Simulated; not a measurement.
# I: what the fields show

The calculation's input:

```
crystal:
  lattice:
    - [3.6829354, -2.4677207, 0.0]
    - [3.5871346, 2.3223193, 0.0]
    - [0.0, 0.0, 9.79344]
  atoms:
    - { symbol: I, position: [0.6493, 0.3507, 0.3844] }
    - { symbol: I, position: [0.1493, 0.8507, 0.1156] }
    - { symbol: I, position: [0.3507, 0.6493, 0.6156] }
    - { symbol: I, position: [0.8507, 0.1493, 0.8844] }
hamiltonian:
  xc: pbesol
  pseudopotentials: { kind: paw }
kpoints:
  mp_grid: { grid: [6, 6, 3] }
  band_path:
    path:
      - [[0.0, 0.0, 0.0], [-0.5, 0.0, 0.0], [-0.650297784, -0.3669003629, 0.0], [-0.5, -0.5, 0.0], [-0.5, -0.5, -0.5], [-0.349702216, -0.6330996371, -0.5], [0.0, -0.5, -0.5], [0.0, -0.5, 0.0], [-0.349702216, -0.6330996371, 0.0]]
      - [[-0.650297784, -0.3669003629, -0.5], [-0.5, 0.0, -0.5], [0.0, 0.0, -0.5]]
      - [[-0.5, 0.0, 0.0], [-0.5, 0.0, -0.5]]
    npoints: 14
scf:
  occupations: { method: fermi_dirac, width: 0.05 }
  n_extra_bands: 10
output:
  forces: true
  stress: true
  eigenvalues: true
  fatbands: true
  write_density: true
  write_potential: true
  elf: true
  volumetric_format: npy
```

Launched as:

```sh
dft run input.yaml --threads 2 --pin off --max-ram 5632MiB --backend cpu --events-out ev --progress --plain --runs-dir out
```

Below, planes, directions and counts refer to the conventional cell (a = 4.27 Å, b = 9.79 Å, c = 4.79 Å, α = 90.00°, β = 121.77°, γ = 90.00°).

Space group P2₁/c; not relaxed (largest force 0.8 eV/Å).

Method: Kohn-Sham DFT of a periodic cell, PBEsol, built-in PAW.

The density is the valence pseudo-density of a PAW calculation; it isn't the true density close to the nuclei.

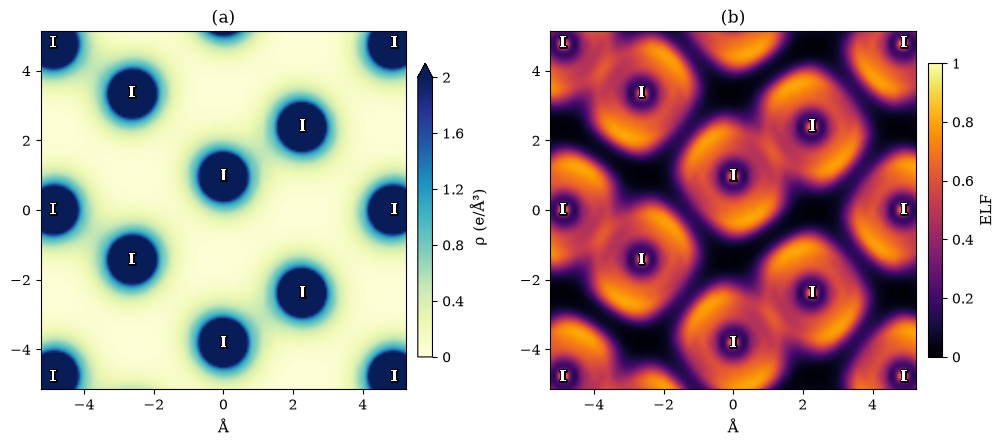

Figure 1. (a) valence charge density (pseudo); (b) ELF on the (100) plane of the conventional cell.

Q: Describe what can be read from this map.

A:
- The plane passes through I nuclei.
- I–I (2.68 Å): the density is about 0.53 e/Å³ at the midpoint; the ELF peaks at about 0.65 between the atoms.
- Between the atoms the lowest density in this plane is 0.02 e/Å³.
- The ELF also peaks beside I, away from the bonds: lone-pair regions.

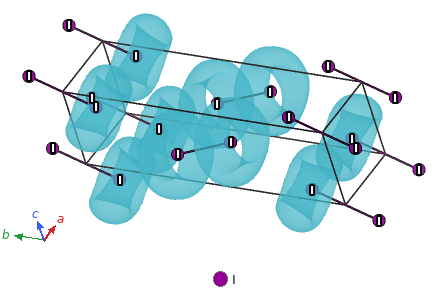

Figure 2. Isosurface of the electron localisation function at 0.7 (cyan), seen at an oblique angle. Core shells and regions of very low density are left out. Sticks mark near contacts.

Q: Where are the electrons localised?

A: At this value the surface marks out four regions wrapped around I (the valence shell of each), counted in one cell of 4 atoms. Any copies at cell faces, edges or corners count once.

Q: Metal or insulator at this level of theory?

A: It is gapped, with a Kohn–Sham gap of 1.3 eV at the computed k-points (the band edges may lie off the mesh, which would make the gap smaller).

The PBEsol band structure behind this (4 atoms in its input) took 32 s of wall time on 2 threads of Arm Neoverse V2, with a peak memory of 0.84 GiB. The host was shared with other jobs. The program was a development build.
